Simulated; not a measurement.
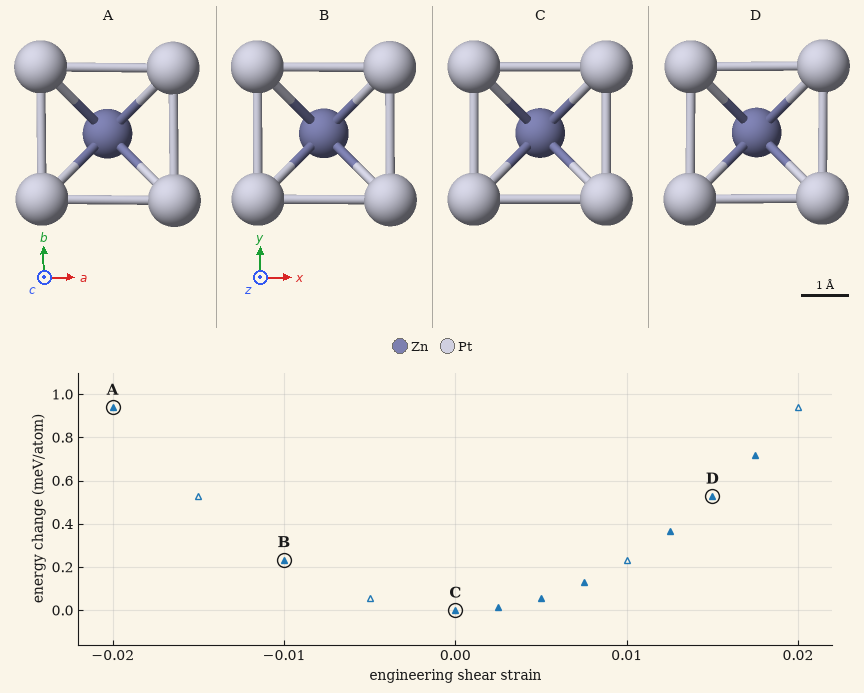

Energy scan for a crystal of ZnPt (P4/mmm), in which the cell is strained in shear in the xy plane, with the atoms kept at their fractional coordinates. x, y and z are the Cartesian axes of the input. The lettered frames are marked on the plot. Hollow markers are points alike by symmetry, not computed again. Style: ball-and-stick. Shown: the cell of the calculation, along the c axis.

The calculation used DFT PBEsol, scalar-relativistic, plane waves, PAW. (plane-wave cutoff 420 eV; k-point mesh 16 × 16 × 14; occupations gaussian; smearing width 0.15 eV; no spin polarisation). Energies (free energies at the smearing named) are counted from the cell as listed in its source, which wasn't relaxed.

Describe the profile.

Answer. Of the computed points the lowest is at the strain 0.00, 0.00 meV/atom. The unrelaxed reference is under a pressure of −5.9 GPa. The distortion takes the space group from P4/mmm to Cmmm. At the strain −0.02 the cell of the drawing goes γ 90.0° → 91.1°.

Timing: 9 of the runs behind this (PBEsol single point; inputs of 2 atoms) took 10 to 19 s of wall time each (median 14 s), on one thread of Arm Neoverse V1 or Arm Neoverse V2. The hosts were shared, and the program was a development build.
